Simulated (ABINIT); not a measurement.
## MgO₂: geometry relaxation (part 1 of 4)

System: MgO₂ (R-3m, 3 atoms in the cell).
Method: Kohn-Sham DFT of a periodic cell, PBEsol, PseudoDojo NC SR PBEsol v0.4.1 standard, no spin polarisation (ABINIT 10.8.3).

The structure derives from a Materials Project entry.

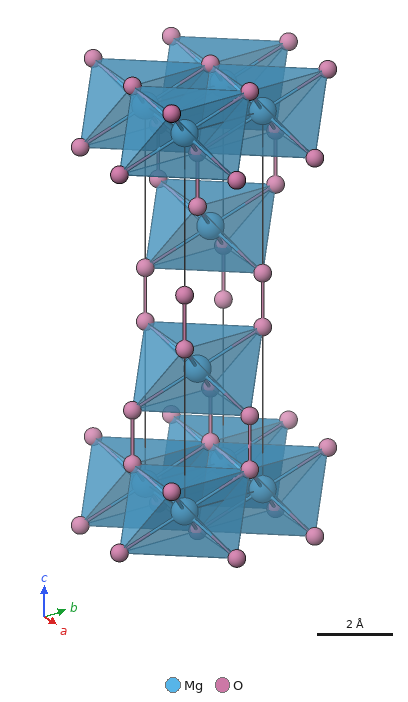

*The input geometry (polyhedral view of the cell 3 times as large as that of the calculation, set on its symmetry axes, seen slightly off an axis; polyhedra are completed across the faces of the cell).*

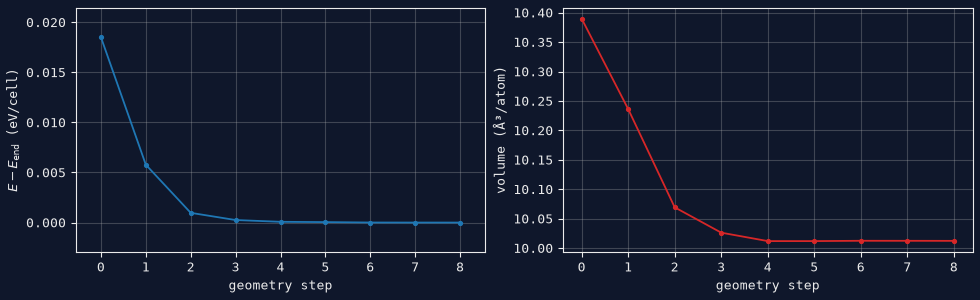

*Progress of the relaxation, step by step (steps are counted from 0).*

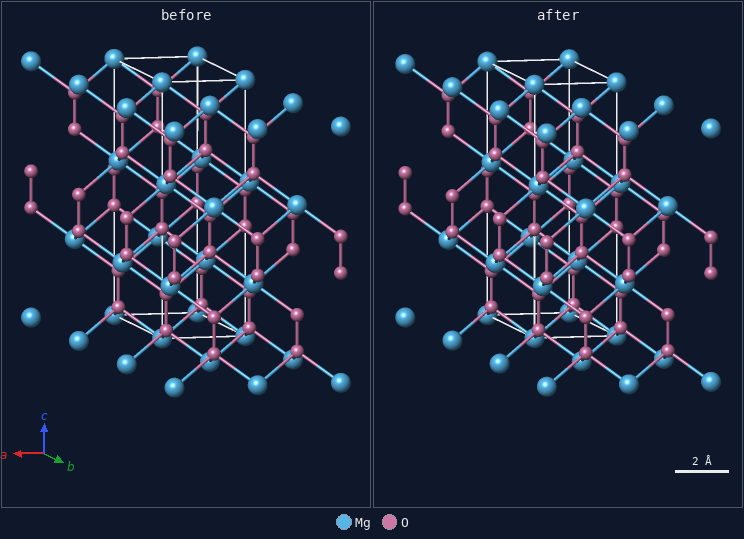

*Before (left) and after (right) the relaxation, at one scale (ball-and-stick view of the cell 3 times as large as that of the calculation, set on its symmetry axes, repeated 2 × 3 × 1, seen at an oblique angle).*

The atoms keep their places relative to the cell (all moves are under 0.005 Å). Cell: a = b 3.210 → 3.168 Å (−1.3 %), c 10.482 → 10.367 Å (−1.1 %). Volume −3.6 %. Among the contacts that change: Mg1–O2 2.106 → 2.081 Å, O2–O3 1.493 → 1.469 Å. The space group stays R-3m (No. 166). The energy falls by 18.5 meV per cell of the calculation in 8 geometry steps. The largest force component goes from 0.32 to 0.00011 eV/Å. (Atoms are counted from 1 in the order of the input.)

The input and output of the run follow.

Input
```
# Pseudopotentials
pp_dirpath "./"
pseudos "Mg.upf, O.upf"

# Structure
acell 7.4737570706 7.4737570706 7.4737570706
rprim
     0.4057609562     0.2342661973     0.8834463171
    -0.4057609562     0.2342661973     0.8834463171
     0.0000000000    -0.4685323946     0.8834463171
ntypat 2
znucl 12 8
natom 3
typat 1 2 2
chkprim 0
chksymtnons 0
tolsym 1.0e-6
xred
            0.0            0.0            0.0
   0.5712140000   0.5712140000   0.5712140000
   0.4287860000   0.4287860000   0.4287860000

# Plane-wave basis
ecut 1142.878222 eV
ecutsm 0.5

# k points
kptopt 1
ngkpt 8 8 8
nshiftk 1
shiftk 0.0 0.0 0.0

# Exchange and correlation
ixc -116133

# Bands and occupations
nband 15
occopt 3
tsmear 0.00183747

# SCF cycle
nstep 80
tolvrs 1.0e-12

# Output
iomode 3
prteig 0
prtebands 0
prtwf 0
prtden 0

# Relaxation
ionmov 2
optcell 2
ntime 50
tolmxf 2.0e-5
dilatmx 1.08
```

Run as:
```bash
abinit run.abi > log 2>&1
```

Output
```
.Version 10.8.3 of ABINIT
 Symmetries : space group R-3 m (#166); Bravais hR (rhombohedral)
================================================================================
 Values of the parameters that define the memory need of the present run
     intxc =       0    ionmov =       2      iscf =       7    lmnmax =       5
     lnmax =       5     mgfft =      48  mpssoang =       3    mqgrid =    3001
     natom =       3  nloc_mem =       1    nspden =       1   nspinor =       1
    nsppol =       1      nsym =      12    n1xccc =    2501    ntypat =       2
    occopt =       3   xclevel =       2
       mpw =        3486          nfft =      110592          nkpt =          65
================================================================================
================================================================================

--------------------------------------------------------------------------------
------------- Echo of variables that govern the present computation ------------
--------------------------------------------------------------------------------
 -outvars: echo values of preprocessed input variables --------
            acell      7.4737570706E+00  7.4737570706E+00  7.4737570706E+00 Bohr
              amu      2.43050000E+01  1.59994000E+01
          chkprim           0
      chksymtnons           0
          dilatmx      1.08000000E+00
             ecut      4.20000000E+01 Hartree
           ecutsm      5.00000000E-01 Hartree
           ionmov           2
                       outvar_i_n : Printing only first  50 k-points.
              ixc     -116133
                       outvar_i_n : Printing only first  50 k-points.
         kptrlatt        8    0    0      0    8    0      0    0    8
          kptrlen      4.85209410E+01
            natom           3
            nband          15
            ngfft          48      48      48
             nkpt          65
            nstep          80
             nsym          12
            ntime          50
           ntypat           2
                       prtocc : prtvol=0, do not print more k-points.
           occopt           3
          optcell           2
           prtden           0
        prtebands           0
           prteig           0
            prtwf           0
            rprim      4.0576095620E-01  2.3426619730E-01  8.8344631710E-01
                      -4.0576095620E-01  2.3426619730E-01  8.8344631710E-01
                       0.0000000000E+00 -4.6853239460E-01  8.8344631710E-01
          spgroup         166
           tolmxf      2.00000000E-05
           tolsym      1.00000000E-06
           tolvrs      1.00000000E-12
           tsmear      1.83747000E-03 Hartree
            typat      1  2  2
                       outvars : Printing only first  50 k-points.
           xangst      0.0000000000E+00  0.0000000000E+00  0.0000000000E+00
                       3.6765577441E-18  4.4940232685E-17  5.9874289432E+00
                       1.4913381891E-19  1.3610805646E-17  4.4945076746E+00
            xcart      0.0000000000E+00  0.0000000000E+00  0.0000000000E+00
                       6.9476872225E-18  8.4924731809E-17  1.1314600901E+01
                       2.8182207384E-19  2.5720695023E-17  8.4933885758E+00
             xred      0.0000000000E+00  0.0000000000E+00  0.0000000000E+00
                       5.7121400000E-01  5.7121400000E-01  5.7121400000E-01
                       4.2878600000E-01  4.2878600000E-01  4.2878600000E-01
            znucl       12.00000    8.00000

================================================================================

 chkinp: Checking input parameters for consistency.

================================================================================
== DATASET  1 ==================================================================

--- !DatasetInfo
iteration_state: {dtset: 1, }
dimensions: {natom: 3, nkpt: 65, mband: 15, nsppol: 1, nspinor: 1, nspden: 1, mpw: 3486, }
cutoff_energies: {ecut:  42.0, pawecutdg:  -1.0, }
electrons: {nelect:   2.20000000E+01, charge:   0.00000000E+00, occopt:   3.00000000E+00, tsmear:   1.83747000E-03, }
meta: {optdriver: 0, ionmov: 2, optcell: 2, iscf: 7, paral_kgb: 0, }
...

 Real(R)+Recip(G) space primitive vectors, cartesian coordinates (Bohr,Bohr^-1):
 R(1)=  3.0325588  1.7508486  6.6026632  G(1)=  0.1648773  0.0951919  0.0504847
 R(2)= -3.0325588  1.7508486  6.6026632  G(2)= -0.1648773  0.0951919  0.0504847
 R(3)=  0.0000000 -3.5016973  6.6026632  G(3)=  0.0000000 -0.1903839  0.0504847
 Unit cell volume ucvol=  2.1034308E+02 bohr^3
 Angles (23,13,12)=  4.78776427E+01  4.78776427E+01  4.78776427E+01 degrees

 getcut: wavevector=  0.0000  0.0000  0.0000  ngfft=  48  48  48
         ecut(hartree)=     48.989   => boxcut(ratio)=   2.03844

--- Pseudopotential description ------------------------------------------------
- pspini: atom type   1  psp file is ./Mg.upf
  12.00000  10.00000  180301                  znucl, zion, pspdat
12 -116133 1 -1 1510                          pspcod,pspxc,lmax,lloc,mmax
     nproj     2     2     0

- pspini: atom type   2  psp file is ./O.upf
   8.00000   6.00000  180301                  znucl, zion, pspdat
12 -116133 2 -1 936                           pspcod,pspxc,lmax,lloc,mmax
     nproj     2     2     1

   4.76090348E+02                                ecore*ucvol(ha*bohr**3)
--------------------------------------------------------------------------------

================================================================================

=== [ionmov= 2] Broyden-Fletcher-Goldfarb-Shanno method (forces)
================================================================================

--- Iteration: ( 1/50) Internal Cycle: (1/1)
--------------------------------------------------------------------------------

---SELF-CONSISTENT-FIELD CONVERGENCE--------------------------------------------

--- !BeginCycle
iteration_state: {dtset: 1, itime: 1, icycle: 1, }
solver: {iscf: 7, nstep: 80, nline: 4, wfoptalg: 0, }
tolerances: {tolvrs: 1.00E-12, }
...

     iter   Etot(hartree)      deltaE(h)  residm     vres2
 ETOT  1  -92.202837526552    -9.220E+01 9.985E-02 3.705E+02
 ETOT  2  -92.266218167789    -6.338E-02 9.193E-03 2.043E+02
 ETOT  3  -92.294527259657    -2.831E-02 4.603E-03 4.945E+00
 ETOT  4  -92.294987185899    -4.599E-04 1.388E-03 1.016E-01
 ETOT  5  -92.294997861293    -1.068E-05 3.202E-04 1.816E-03
 ETOT  6  -92.294997954620    -9.333E-08 8.980E-04 4.803E-05
 ETOT  7  -92.294997956544    -1.924E-09 3.086E-04 1.924E-06
 ETOT  8  -92.294997956659    -1.151E-10 1.254E-03 1.841E-07
 ETOT  9  -92.294997956665    -5.500E-12 1.860E-04 5.045E-09
 ETOT 10  -92.294997956664     2.984E-13 5.609E-04 1.076E-10
 ETOT 11  -92.294997956666    -1.876E-12 5.962E-05 1.299E-12
 ETOT 12  -92.294997956663     2.913E-12 1.510E-04 1.218E-14

 At SCF step   12       vres2   =  1.22E-14 < tolvrs=  1.00E-12 =>converged.

 Cartesian components of stress tensor (hartree/bohr^3)
  sigma(1 1)=  1.25365505E-04  sigma(3 2)=  0.00000000E+00
  sigma(2 2)=  1.25365504E-04  sigma(3 1)=  0.00000000E+00
  sigma(3 3)=  2.44516015E-04  sigma(2 1)=  0.00000000E+00

--- !ResultsGS
iteration_state: {dtset: 1, itime: 1, icycle: 1, }
comment   : Summary of ground state results
lattice_vectors:
- [  3.0325588,   1.7508486,   6.6026632, ]
- [ -3.0325588,   1.7508486,   6.6026632, ]
- [  0.0000000,  -3.5016973,   6.6026632, ]
lattice_lengths: [   7.47376,    7.47376,    7.47376, ]
lattice_angles: [ 47.878,  47.878,  47.878, ] # degrees, (23, 13, 12)
lattice_volume:   2.1034308E+02
convergence: {deltae:  2.913E-12, res2:  1.218E-14, residm:  1.510E-04, diffor: null, }
etotal    :  -9.22949980E+01
entropy   :   0.00000000E+00
fermie    :   1.69705891E-01
cartesian_stress_tensor: # hartree/bohr^3
- [  1.25365505E-04,   0.00000000E+00,   0.00000000E+00, ]
- [  0.00000000E+00,   1.25365504E-04,   0.00000000E+00, ]
- [  0.00000000E+00,   0.00000000E+00,   2.44516015E-04, ]
pressure_GPa:  -4.8569E+00
xred      :
- [  0.0000E+00,   0.0000E+00,   0.0000E+00, Mg]
- [  5.7121E-01,   5.7121E-01,   5.7121E-01,  O]
- [  4.2879E-01,   4.2879E-01,   4.2879E-01,  O]
cartesian_forces: # hartree/bohr
- [ -3.81355280E-19,  -2.89120579E-19,  -0.00000000E+00, ]
- [  8.04040493E-19,   7.56157741E-19,  -6.12924703E-03, ]
- [ -4.22685212E-19,  -4.67037162E-19,   6.12924703E-03, ]
force_length_stats: {min:   4.78563015E-19, max:   6.12924703E-03, mean:   4.08616468E-03, }
...

 Integrated electronic density in atomic spheres:
 ------------------------------------------------
 Atom  Sphere_radius  Integrated_density
    1        2.00000          8.35699819
    2        2.00000          6.28795825
    3        2.00000          6.28795825

---OUTPUT-----------------------------------------------------------------------

 Cartesian coordinates (xcart) [bohr]
  0.00000000000000E+00  0.00000000000000E+00  0.00000000000000E+00
  6.94768722251903E-18  8.49247318093670E-17  1.13146009009808E+01
  2.81822073842887E-19  2.57206950231340E-17  8.49338857578414E+00
 Reduced coordinates (xred)
  0.00000000000000E+00  0.00000000000000E+00  0.00000000000000E+00
  5.71214000000000E-01  5.71214000000000E-01  5.71214000000000E-01
  4.28786000000000E-01  4.28786000000000E-01  4.28786000000000E-01
 Cartesian forces (fcart) [Ha/bohr]; max,rms= 6.12925E-03 2.88935E-03 (free atoms)
 -3.81355280384088E-19 -2.89120579329468E-19 -0.00000000000000E+00
  8.04040492552230E-19  7.56157741091051E-19 -6.12924702517018E-03
 -4.22685212168142E-19 -4.67037161761583E-19  6.12924702517018E-03
 Gradient of E wrt nuclear positions in reduced coordinates (gred)
  1.66268869288273E-18 -6.50275941753012E-19 -1.01241275112972E-18
  4.04693535250213E-02  4.04693535250213E-02  4.04693535250213E-02
 -4.04693535250213E-02 -4.04693535250213E-02 -4.04693535250213E-02
 Scale of Primitive Cell (acell) [bohr]
  7.47375707060000E+00  7.47375707060000E+00  7.47375707060000E+00
 Real space primitive translations (rprimd) [bohr]
  3.03255881537317E+00  1.75084864847345E+00  6.60266315892165E+00
 -3.03255881537317E+00  1.75084864847345E+00  6.60266315892165E+00
  0.00000000000000E+00 -3.50169729694690E+00  6.60266315892165E+00
 Unitary Cell Volume (ucvol) [Bohr^3]=  2.10343080607905E+02
 Angles (23,13,12)= [degrees]
  4.78776427287292E+01  4.78776427287292E+01  4.78776427270922E+01
 Lengths [Bohr]
  7.47375707049273E+00  7.47375707049273E+00  7.47375707055203E+00
 Stress tensor in cartesian coordinates (strten) [Ha/bohr^3]
  1.25365505260915E-04  0.00000000000000E+00  0.00000000000000E+00
  0.00000000000000E+00  1.25365504211654E-04  0.00000000000000E+00
  0.00000000000000E+00  0.00000000000000E+00  2.44516014655843E-04
 Total energy (etotal) [Ha]= -9.22949979566634E+01

--- Iteration: ( 2/50) Internal Cycle: (1/1)
--------------------------------------------------------------------------------

---SELF-CONSISTENT-FIELD CONVERGENCE--------------------------------------------

--- !BeginCycle
iteration_state: {dtset: 1, itime: 2, icycle: 1, }
solver: {iscf: 7, nstep: 80, nline: 4, wfoptalg: 0, }
tolerances: {tolvrs: 1.00E-12, }
...
```

The PBEsol cell relaxation behind this (3 atoms in its input) took 15 min (wall time) on one thread of Arm Neoverse V2. The host was shared with other jobs, which can slow a run.
